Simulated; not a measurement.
## Hf$_{15}$SnO$_{32}$ (charge −1): single-point calculation (part 1 of 3)

- system: Hf$_{15}$SnO$_{32}$ (defect cell, 48 atoms in the cell, total charge −1)
- method: DFT PBE, scalar-relativistic, plane waves, PAW, spin-polarised

The structure derives from a Materials Project entry.

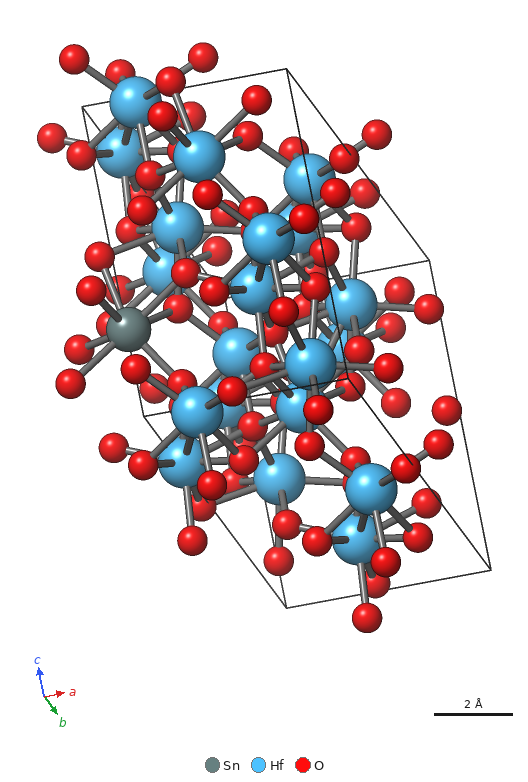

*The structure (ball-and-stick view of the cell of the calculation, seen at an oblique angle; bonded neighbours outside the cell are drawn too). An atom can appear more than once, as a periodic image.*

### Input
```yaml
crystal:
  lattice:
    - [-5.080319, 5.164867, 4.890884]
    - [5.080319, -5.164867, 4.890884]
    - [5.080319, 5.164867, -4.890884]
  atoms:
    - { symbol: Sn, position: [0.0076399437, 0.0058437571, 0.2834398111], spin: 0.2 }
    - { symbol: Hf, position: [0.5058254586, 0.5033082122, 0.2793477154] }
    - { symbol: Hf, position: [0.5045486426, 0.0029137915, 0.7785359982] }
    - { symbol: Hf, position: [0.0059863049, 0.5017956447, 0.7773546509] }
    - { symbol: Hf, position: [0.7439071935, 0.0239575575, 0.4976764071] }
    - { symbol: Hf, position: [0.2474672066, 0.5261111819, 0.4983251787] }
    - { symbol: Hf, position: [0.2455945814, 0.0226962628, 0.9976167652] }
    - { symbol: Hf, position: [0.7464403523, 0.5241152527, 0.9977602821] }
    - { symbol: Hf, position: [0.724451003, 0.2259289042, 0.2202929775] }
    - { symbol: Hf, position: [0.2235347837, 0.7249795996, 0.2193394455] }
    - { symbol: Hf, position: [0.2253907602, 0.2280490747, 0.7233523886] }
    - { symbol: Hf, position: [0.7255088286, 0.7265469608, 0.7222258732] }
    - { symbol: Hf, position: [0.0257289851, 0.2468363376, 0.0020303414] }
    - { symbol: Hf, position: [0.5269405474, 0.7469872582, 0.0020002514] }
    - { symbol: Hf, position: [0.5272207416, 0.2488269337, 0.5017297177] }
    - { symbol: Hf, position: [0.0270088482, 0.7468494858, 0.501935882] }
    - { symbol: O, position: [0.9607937178, 0.4598517578, -0.0008670337] }
    - { symbol: O, position: [0.4610691848, 0.9603113099, -0.0001605016] }
    - { symbol: O, position: [0.4618391532, 0.4614619795, 0.5006623519] }
    - { symbol: O, position: [0.96105825, 0.9614060934, 0.496350328], spin: 0.2 }
    - { symbol: O, position: [0.2889962441, 0.2883626574, 0.0016849016] }
    - { symbol: O, position: [0.7899458476, 0.7890002059, 0.0007487523], spin: 0.2 }
    - { symbol: O, position: [0.7893815722, 0.2891372971, 0.4992483821] }
    - { symbol: O, position: [0.2901883124, 0.7899066399, 0.499499186] }
    - { symbol: O, position: [0.7559847723, 0.0056296339, 0.2493574784], spin: 0.2 }
    - { symbol: O, position: [0.2555408169, 0.5051968964, 0.2495584165] }
    - { symbol: O, position: [0.2548120312, 0.0052086675, 0.7499906882] }
    - { symbol: O, position: [0.755812199, 0.5048674318, 0.7497118057] }
    - { symbol: O, position: [0.4960251264, 0.2452043984, 0.2496396825] }
    - { symbol: O, position: [0.9964567554, 0.7454421767, 0.24894709], spin: 0.2 }
    - { symbol: O, position: [0.9934423531, 0.2425716374, 0.7499292383] }
    - { symbol: O, position: [0.4962226346, 0.7455758527, 0.7503577015] }
    - { symbol: O, position: [0.2818586147, 0.1056877906, 0.493656466], spin: 0.2 }
    - { symbol: O, position: [0.7803879021, 0.6032597926, 0.4904408713] }
    - { symbol: O, position: [0.7791916679, 0.1025259716, 0.9890973005] }
    - { symbol: O, position: [0.2790926569, 0.5998364431, 0.9877069009] }
    - { symbol: O, position: [0.9711059329, 0.461537833, 0.322731717] }
    - { symbol: O, position: [0.470695849, 0.9599346553, 0.3215751955] }
    - { symbol: O, position: [0.4728789391, 0.4618261616, 0.8250638192] }
    - { symbol: O, position: [0.9713745541, 0.9604843639, 0.8219575755] }
    - { symbol: O, position: [0.6123413455, 0.2886300744, 0.0088086243] }
    - { symbol: O, position: [0.1128715461, 0.7866079759, 0.0066906156] }
    - { symbol: O, position: [0.1166867666, 0.2974581593, 0.5186415939] }
    - { symbol: O, position: [0.613328462, 0.7894835007, 0.5102696521] }
    - { symbol: O, position: [0.1385422615, 0.1476286753, 0.1784520198], spin: 0.2 }
    - { symbol: O, position: [0.63741984, 0.6468670731, 0.1769716573] }
    - { symbol: O, position: [0.6364577264, 0.1466823251, 0.6752318691] }
    - { symbol: O, position: [0.1382280163, 0.6490992514, 0.6764941556] }
magnetization:
  spin_polarized: true
total_charge: -1
basis:
  ecutwfc: 420
  fft_grid_basis: typed
kpoints:
  mp_grid: { grid: [2, 2, 2] }
hamiltonian:
  xc: pbe
  pseudopotentials: { kind: paw }
scf:
  occupations: { method: gaussian, width: 0.05 }
output:
  forces: true
  stress: false
  eigenvalues: true
  bader: true
  write_density: true
  volumetric_format: npy
  populations: true
```

Machine: 4 threads of Intel Xeon (Sapphire Rapids), 32 GiB of memory available, shared host.

Command:
```bash
dft run input.yaml --threads 4 --pin off --max-ram 10240MiB --backend cpu --events-out ev --progress --plain --runs-dir out
```

### Output
```
Engine: dft, x86_64-unknown-linux-gnu
Pseudopotentials: kind: paw
Pseudopotential: Sn, paw, valence charge 14, recommended cutoff 420 eV (normal), Sn.paw
Pseudopotential: Hf, paw, valence charge 26, recommended cutoff 420 eV (normal), Hf.paw
Pseudopotential: O, paw, valence charge 6, recommended cutoff 420 eV (normal), O.paw
Functional definition: PBE
  parameter kappa = 0.804
  parameter beta = 0.06672455060314922
  exchange = pbe_x(kappa = kappa, mu = beta*pi^2/3)
  correlation = pbe_c(beta = beta)
Crystal: 48 atoms, lattice volume = 513.331 Å³
Basis set: ecut = 420 eV, 10089 PW (Γ), exchange–correlation on 120×120×120 points (8 copies of the dense FFT grid, shifted against one another)
Bands: 360, of which v1, the nominal top of the filled ones, is band 299 counted from 1 (298 counted from 0)
Symmetry: 1 space group operations
Space group: P1 (ITA 1), of the structure as read, at distance tolerance 8.0e-5 Å
Magnetic group: BNS 1.1 (UNI 1), of the structure as read, at distance tolerance 8.0e-5 Å
k-points: 8
Non-local potential: Sn, projectors of the file, l = 0: 2, l = 1: 2, l = 2: 2, l = 3: 2
Non-local potential: Hf, projectors of the file, l = 0: 3, l = 1: 2, l = 2: 2, l = 3: 3
Non-local potential: O, projectors of the file, l = 0: 2, l = 1: 2, l = 2: 1
PAW form: soft (Blöchl's): semilocal exchange-correlation on the pseudo side does not see the compensation charge
PAW one-centre angular grid: Sn, 590 points (default); XC on 64 Gauss nodes
PAW one-centre angular grid: Hf, 590 points (default); XC on 64 Gauss nodes
PAW one-centre angular grid: O, 110 points (default); XC on 64 Gauss nodes
Initial density: superposition of atomic densities (chi_scale 0.1, normalization cell, long waves kept (reshape's long-wave potential 0.26 eV rms))
Starting moments: Σ|m| = 1.4 μB on 7 of 48 sites
Initial wavefunctions: pseudopotential atomic-orbital guess
Functional: x = pbe(κ = 0.804, μ = 0.2195149727645171), c = pbe(β = 0.06672455060314922)
SCF iter   1: F=—  HF=-260065.945539 eV  |F-HF|=—  |Δ(HF+E_count)|=         —  Δρ=5.02e-2 (↑5.02e-2 ↓4.50e-2)  dr2=6.60e1  dr2_m=1.71e-1  M=0.032 μB ∫|m|=0.200 μB  β_m=0.30  ethr=3.10e-3  ⟨swp⟩=5.1  Hψ=17242  notcnv=0  defer=362
Mixer restart at iter 1: flushing history
preconditioner: auto → Kerker (q_TF=auto, 2.798 Å⁻¹)  [metal: Δε(μ)=0.003 eV  Ē_g=18.769 eV  σ=0.050 eV  W_gap=0.03  n_scr=192 (ndim 8)  ℏωp=39.0 eV  f_vac=0.000  D(μ)=13.73/eV (n_scr^D=86)]
spin=Collinear: Kerker preconditioning applied to the charge; magnetization (m = ρ↑ − ρ↓) channel mixes plain (no charge-response kernel on spin).
SCF iter   2: F=—  HF=-260057.691855 eV  |F-HF|=—  |Δ(HF+E_count)|=    8.25e0  Δρ=3.23e-2 (↑3.23e-2 ↓3.00e-2)  dr2=3.31e1  dr2_m=9.34e-2  M=0.028 μB ∫|m|=0.145 μB  β_m=0.53  ethr=3.10e-3  ⟨swp⟩=3.0  Hψ=10000  notcnv=0  defer=848
SCF iter   3: F=—  HF=-260058.597565 eV  |F-HF|=—  |Δ(HF+E_count)|=   9.06e-1  Δρ=1.35e-2 (↑1.28e-2 ↓1.35e-2)  dr2=7.15e0  dr2_m=6.35e-3  M=0.011 μB ∫|m|=0.050 μB  β_m=0.59  ethr=3.10e-3  ⟨swp⟩=2.0  Hψ=7116  notcnv=0  defer=848
SCF iter   4: F=—  HF=-260059.498349 eV  |F-HF|=—  |Δ(HF+E_count)|=   9.01e-1  Δρ=5.61e-3 (↑5.61e-3 ↓5.56e-3)  dr2=1.04e0  dr2_m=1.98e-4  M=-0.010 μB ∫|m|=0.012 μB  β_m=0.63  ethr=1.20e-3  ⟨swp⟩=2.4  Hψ=11534  notcnv=0  defer=856
SCF iter   5: F=—  HF=-260059.456779 eV  |F-HF|=—  |Δ(HF+E_count)|=   4.16e-2  Δρ=2.87e-3 (↑2.84e-3 ↓2.87e-3)  dr2=3.68e-1  dr2_m=1.04e-4  M=-0.016 μB ∫|m|=0.017 μB  β_m=0.82  ethr=1.75e-4  ⟨swp⟩=2.0  Hψ=9112  notcnv=0  defer=856
SCF iter   6: F=—  HF=-260059.463472 eV  |F-HF|=—  |Δ(HF+E_count)|=   6.69e-3  Δρ=1.35e-3 (↑1.35e-3 ↓1.35e-3)  dr2=8.12e-2  dr2_m=3.62e-6  M=-0.026 μB ∫|m|=0.028 μB  β_m=0.78  ethr=6.17e-5  ⟨swp⟩=2.0  Hψ=9144  notcnv=0  defer=856
SCF iter   7: F=—  HF=-260059.451335 eV  |F-HF|=—  |Δ(HF+E_count)|=   1.21e-2  Δρ=8.06e-4 (↑7.83e-4 ↓8.06e-4)  dr2=3.10e-2  dr2_m=5.66e-6  M=-0.033 μB ∫|m|=0.036 μB  β_m=0.89  ethr=1.36e-5  ⟨swp⟩=2.0  Hψ=11180  notcnv=0  defer=856
SCF iter   8: F=—  HF=-260059.449278 eV  |F-HF|=—  |Δ(HF+E_count)|=   2.06e-3  Δρ=3.53e-4 (↑3.38e-4 ↓3.53e-4)  dr2=5.73e-3  dr2_m=8.95e-6  M=-0.052 μB ∫|m|=0.055 μB  β_m=0.86  ethr=5.20e-6  ⟨swp⟩=2.0  Hψ=10589  notcnv=0  defer=856
SCF iter   9: F=—  HF=-260059.448552 eV  |F-HF|=—  |Δ(HF+E_count)|=   7.26e-4  Δρ=2.29e-4 (↑2.06e-4 ↓2.29e-4)  dr2=1.54e-3  dr2_m=1.86e-5  M=-0.071 μB ∫|m|=0.075 μB  β_m=0.75  ethr=9.59e-7  ⟨swp⟩=2.0  Hψ=10598  notcnv=0  defer=856
SCF iter  10: F=—  HF=-260059.447869 eV  |F-HF|=—  |Δ(HF+E_count)|=   6.83e-4  Δρ=1.59e-4 (↑1.35e-4 ↓1.59e-4)  dr2=5.18e-4  dr2_m=2.97e-5  M=-0.087 μB ∫|m|=0.093 μB  β_m=0.87  ethr=2.58e-7  ⟨swp⟩=2.0  Hψ=10541  notcnv=0  defer=856
SCF iter  11: F=—  HF=-260059.448020 eV  |F-HF|=—  |Δ(HF+E_count)|=   1.51e-4  Δρ=1.43e-4 (↑1.43e-4 ↓1.23e-4)  dr2=1.48e-4  dr2_m=6.20e-5  M=-0.130 μB ∫|m|=0.138 μB  β_m=0.93  ethr=8.68e-8  ⟨swp⟩=2.0  Hψ=10546  notcnv=0  defer=856
SCF iter  12: F=—  HF=-260059.448187 eV  |F-HF|=—  |Δ(HF+E_count)|=   1.67e-4  Δρ=1.67e-4 (↑1.67e-4 ↓1.67e-4)  dr2=3.40e-5  dr2_m=1.24e-4  M=-0.190 μB ∫|m|=0.202 μB  β_m=0.79  ethr=2.47e-8  ⟨swp⟩=2.1  Hψ=9971  notcnv=0  defer=856
SCF iter  13: F=-260059.448974 eV  HF=-260059.448888 eV  |F-HF|=8.58e-5  |Δ(HF+E_count)|=   7.01e-4  Δρ=2.75e-4 (↑2.55e-4 ↓2.75e-4)  dr2=1.65e-4  dr2_m=2.77e-4  M=-0.328 μB ∫|m|=0.349 μB  β_m=0.51  ethr=5.69e-9  ⟨swp⟩=3.0  Hψ=14340  notcnv=0  defer=856
SCF iter  14: F=-260059.449931 eV  HF=-260059.449734 eV  |F-HF|=1.97e-4  |Δ(HF+E_count)|=   8.46e-4  Δρ=2.68e-4 (↑2.41e-4 ↓2.68e-4)  dr2=9.11e-5  dr2_m=2.92e-4  M=-0.445 μB ∫|m|=0.475 μB  β_m=0.79  ethr=5.69e-9  ⟨swp⟩=3.0  Hψ=14324  notcnv=0  defer=856
SCF iter  15: F=-260059.450526 eV  HF=-260059.450862 eV  |F-HF|=3.36e-4  |Δ(HF+E_count)|=   1.13e-3  Δρ=8.82e-5 (↑8.82e-5 ↓8.55e-5)  dr2=3.38e-4  dr2_m=5.18e-6  M=-0.605 μB ∫|m|=0.653 μB  β_m=0.85  ethr=5.69e-9  ⟨swp⟩=4.0  Hψ=15319  notcnv=0  defer=856
SCF iter  16: F=-260059.450667 eV  HF=-260059.450627 eV  |F-HF|=3.90e-5  |Δ(HF+E_count)|=   2.34e-4  Δρ=1.34e-4 (↑1.34e-4 ↓1.30e-4)  dr2=3.58e-5  dr2_m=7.99e-5  M=-0.558 μB ∫|m|=0.600 μB  β_m=0.93  ethr=5.69e-9  ⟨swp⟩=3.0  Hψ=11818  notcnv=0  defer=856
SCF iter  17: F=-260059.450699 eV  HF=-260059.450713 eV  |F-HF|=1.46e-5  |Δ(HF+E_count)|=   8.60e-5  Δρ=1.19e-4 (↑1.19e-4 ↓9.32e-5)  dr2=5.84e-5  dr2_m=4.97e-5  M=-0.629 μB ∫|m|=0.682 μB  β_m=0.79  ethr=5.69e-9  ⟨swp⟩=3.1  Hψ=14331  notcnv=0  defer=856
SCF iter  18: F=-260059.450781 eV  HF=-260059.450788 eV  |F-HF|=6.86e-6  |Δ(HF+E_count)|=   7.45e-5  Δρ=2.10e-5 (↑2.10e-5 ↓1.93e-5)  dr2=8.38e-6  dr2_m=1.15e-6  M=-0.599 μB ∫|m|=0.648 μB  β_m=0.72  ethr=5.69e-9  ⟨swp⟩=3.0  Hψ=11472  notcnv=0  defer=856
SCF iter  19: F=-260059.450785 eV  HF=-260059.450787 eV  |F-HF|=1.83e-6  |Δ(HF+E_count)|=   1.37e-6  Δρ=1.63e-5 (↑1.62e-5 ↓1.63e-5)  dr2=3.33e-6  dr2_m=9.93e-7  M=-0.599 μB ∫|m|=0.648 μB  β_m=0.72  ethr=1.40e-9  ⟨swp⟩=2.0  Hψ=9432  notcnv=0  defer=856
SCF iter  20: F=-260059.450780 eV  HF=-260059.450777 eV  |F-HF|=3.41e-6  |Δ(HF+E_count)|=   9.84e-6  Δρ=3.88e-5 (↑3.88e-5 ↓3.32e-5)  dr2=1.47e-6  dr2_m=6.03e-6  M=-0.593 μB ∫|m|=0.640 μB  β_m=0.67  ethr=5.57e-10  ⟨swp⟩=2.6  Hψ=10398  notcnv=0  defer=856  recentre
SCF iter  21: F=-260059.450787 eV  HF=-260059.450787 eV  |F-HF|=2.93e-7  |Δ(HF+E_count)|=   1.07e-5  Δρ=5.15e-6 (↑5.15e-6 ↓4.03e-6)  dr2=4.22e-7  dr2_m=6.77e-8  M=-0.604 μB ∫|m|=0.653 μB  β_m=0.75  ethr=2.46e-10  ⟨swp⟩=3.0  Hψ=14298  notcnv=0  defer=856
SCF iter  22: F=-260059.450787 eV  HF=-260059.450788 eV  |F-HF|=8.77e-8  |Δ(HF+E_count)|=   4.04e-8  Δρ=1.41e-6 (↑1.34e-6 ↓1.41e-6)  dr2=6.81e-8  dr2_m=1.53e-9  M=-0.603 μB ∫|m|=0.652 μB  β_m=0.63  ethr=7.07e-11  ⟨swp⟩=2.0  Hψ=9585  notcnv=0  defer=856
SCF iter  23: F=-260059.450787 eV  HF=-260059.450787 eV  |F-HF|=1.62e-8  |Δ(HF+E_count)|=   2.92e-8  Δρ=1.11e-6 (↑1.11e-6 ↓7.40e-7)  dr2=2.56e-8  dr2_m=1.95e-9  M=-0.603 μB ∫|m|=0.652 μB  β_m=0.82  ethr=1.14e-11  ⟨swp⟩=9.7  Hψ=28415  notcnv=0
SCF iter  24: F=-260059.450787 eV  HF=-260059.450787 eV  |F-HF|=6.23e-9  |Δ(HF+E_count)|=   3.75e-9  Δρ=4.53e-7 (↑4.42e-7 ↓4.53e-7)  dr2=7.21e-9  dr2_m=1.90e-10  M=-0.603 μB ∫|m|=0.652 μB  ethr=4.28e-12  ⟨swp⟩=3.0  Hψ=14673  notcnv=0
SCF 1 converged in 24 iterations: F = -260059.450787 eV  dr2 = 7.21e-9
  greatest PAW one-centre occupation: 0.999 electrons in one spin orbital (limit 2), on the Hf atom at site 10 (counted from 0), in its partial waves of l = 0
```

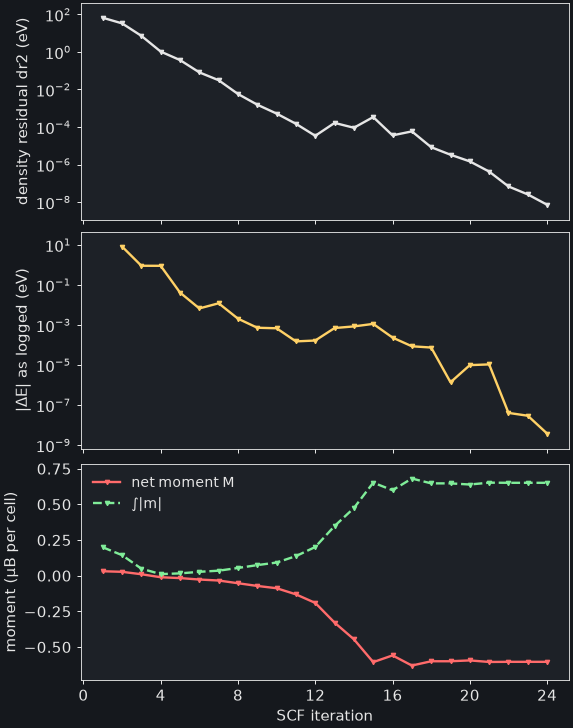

*Convergence of the self-consistent field: density residual dr2, size of the energy change and magnetic moment against the SCF iteration.*

The residual falls unevenly and jumps up by a factor of two or more 2 times on the way down. The net moment goes from 0.0 to −0.6 μB per cell.

```
at 3 of the mixer's solves, the last at iteration 14, it left a direction of its history that read negative out of its fit and stepped the other way along it
SCF converged after 24 iterations
Magnetization: -0.6031 μB (298.1985 up, 298.8015 down)
Absolute magnetization: 0.6304 μB (∫|ρ↑−ρ↓|, with the PAW one-centre terms)
Spin contamination: 0.0163 ħ² per cell (⟨S²⟩ above its minimum at these occupations)
Per-site moments (μB) at R_I (Å): [(-0.0569252753201748, 0.8248691107667365), (-0.003128730647320185, 0.8218086292321636), (-0.0036252615380558866, 0.8255448345906435), (-0.003549234369743805, 0.8260308626504793), (-0.010237267837743513, 0.8238261182609119), (-0.003952833198053673, 0.8226742823624632), (-0.004287939517006098, 0.8231971199186066), (-0.005310165203609889, 0.8263929031492719), (-0.003374173135448726, 0.8260417548771254), (-0.002833672412298573, 0.8260871445394964), (-0.004639874989576406, 0.8251346715516571), (-0.0076497223537886, 0.823660927094909), (-0.005514993968734731, 0.8225119220418031), (-0.006146626507831875, 0.8262782550101393), (-0.008035651198930311, 0.82657025172052), (-0.012037705251917045, 0.8246894493505802), (-0.000937739227427917, 0.8849005010990556), (-0.0008039055260984718, 0.8845193385187405), (0.00013037398054058068, 0.8831337142125916), (-0.01608457015209288, 0.8835885127916919), (-0.004690115858456605, 0.88622021572647), (-0.013926353664370707, 0.8868963035624028), (-0.00025069025278730257, 0.8855462928548784), (-0.00015906981233728518, 0.8860261481199687), (-0.015132075681948002, 0.8770528022017068), (-0.0011202237478556121, 0.8775036883377737), (-0.0008130614507109494, 0.8784681438707461), (-0.0009159592689181553, 0.8779619501131135), (-0.0006889270290143597, 0.876656589514415), (-0.012690428839231625, 0.8776327948064313), (-0.0007533616581869952, 0.8750994630253569), (-0.0007949675970725395, 0.8759875851546206), (-0.01000175372808148, 0.82657025172052), (0.0003991624462817753, 0.8246894493505802), (-5.3301647137428677e-5, 0.8225119220418031), (-0.001570924339744781, 0.8262782550101393), (-0.0023401132418926288, 0.8260417548771254), (-0.002966075200030328, 0.8260871445394964), (-0.004536936728569833, 0.8251346715516571), (-0.0014845383022993534, 0.823660927094909), (-0.0012641034489163467, 0.8263929031492719), (1.8715509393740672e-5, 0.8231971199186066), (-0.004858321300864302, 0.8226742823624632), (0.0002063211395800113, 0.8238261182609119), (-0.03552030337711414, 0.8248691107667365), (-0.00042086889921721953, 0.8218086292321636), (-0.0012288696325152856, 0.8255448345906435), (-0.0006909794128486588, 0.8260308626504793)]
Free energy (F): -260059.450787 eV
Harris-Foulkes:  -260059.450787 eV  (|F-HF|=6.23e-9)
Internal energy: -260059.438843 eV  (E = F + TS)
E sigma→0 (E₀):  -260059.444815 eV
Entropy (-TS):   -0.011945 eV (-0.249 meV/atom)
Fermi energy:    19.528379 eV
--- Per-component energies (eV) ---
  E_band       = 915.798418
  E_kinetic    = 12186.284378
  E_local      = -88153.463312  (includes V_loc(G=0)·N_el)
  E_nonlocal   = -17131.803380
  E_hartree    = 40652.148328
  E_xc         = -7269.494983
  E_vxc        = -7137.611097  (∫ρ·V_xc dr)
  E_paw        = -113121.013528  (= ΣΔE_a)
  E_vpaw       = 19848.020453  (= ΣTr[D̂ρ^β])
  E_aug_tail   = 0.079694  (compensation charges beyond the density's cutoff)
  E_ewald      = -87222.176040
  E_smearing   = -0.011945  (= −TS)
  E_closure    = 0.000000  (closes the sum)
  E_deformation_potential = -24.847986  (in the stress; not in F)
  Σ components = -260059.450787   (vs F -260059.450787, Δ=0.00e0)
```
